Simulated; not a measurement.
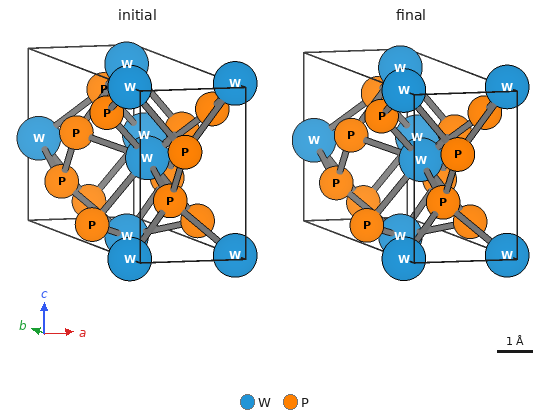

The structure of solid P₂W (set up in Cmc2_1) before (left) and after (right) a relaxation, at one scale.

A ball-and-stick model of the conventional cell (2 times the calculation's cell), seen slightly off an axis. Lengths and directions refer to the drawn axes.

The run lets cell and atoms move.

Method: Kohn-Sham DFT of a periodic cell, PBEsol, built-in PAW.

The input:
```yaml
crystal:
  lattice:
    - [1.58245, -5.57995, 0.0]
    - [1.58245, 5.57995, 0.0]
    - [0.0, 0.0, 4.9732]
  atoms:
    - { symbol: W, position: [0.09314, 0.90686, 0.5] }
    - { symbol: W, position: [0.90686, 0.09314, 0.0] }
    - { symbol: P, position: [0.298, 0.702, 0.3003] }
    - { symbol: P, position: [0.702, 0.298, 0.8003] }
    - { symbol: P, position: [0.4299, 0.5701, 0.6167] }
    - { symbol: P, position: [0.5701, 0.4299, 0.1167] }
hamiltonian:
  xc: pbesol
  pseudopotentials: { kind: paw }
kpoints:
  mp_grid: { grid: [9, 9, 6] }
scf:
  occupations: { method: fermi_dirac, width: 0.05 }
output:
  forces: true
  stress: true
  eigenvalues: true
relax:
  f_tol: 0.01
  max_steps: 40
  cell: { stress_tol: 0.05, p_target: 10.0 }
```

Command:
```bash
dft run input.yaml --threads 2 --pin off --max-ram 5632MiB --backend cpu --events-out ev --progress --plain --runs-dir out
```

What changed between the two?

Answer. The largest moves relative to the cell, 0.034 Å, are those of P atoms. Largest moves by element: P 0.034 Å, W 0.010 Å. The drawn cell changes as follows: a 3.165 → 3.098 Å (−2.1 %), b 11.160 → 11.014 Å (−1.3 %), c 4.973 → 4.866 Å (−2.1 %); the volume changes by −5.5 %. Some distances before and after: W–W 3.165 → 3.098 Å, W–W 3.241 → 3.178 Å, P–W 2.491 → 2.444 Å, P–P 2.155 → 2.133 Å. The space group stays Cmc2_1 (No. 36). Over 5 accepted moves (6 points after the start) the energy rises by 17.6 meV per atom. With the target pressure of 10 GPa, the enthalpy E + pV changes by −32.4 meV per atom. The largest force component goes from 0.15 to 0.0033 eV/Å. Pressure: −2.10 GPa at the start and 9.98 GPa at the end. At 1 point the geometry stayed and the basis and grid were re-selected for the new cell (energy shift of 0.2 meV per atom at most each time).

Timing: a run of the PBEsol cell relaxation behind this (6 atoms in its input) took 78 s (wall time) on 2 threads of Arm Neoverse V2, with a peak memory of 0.5 GiB. The host was shared with other jobs. The program was a development build.
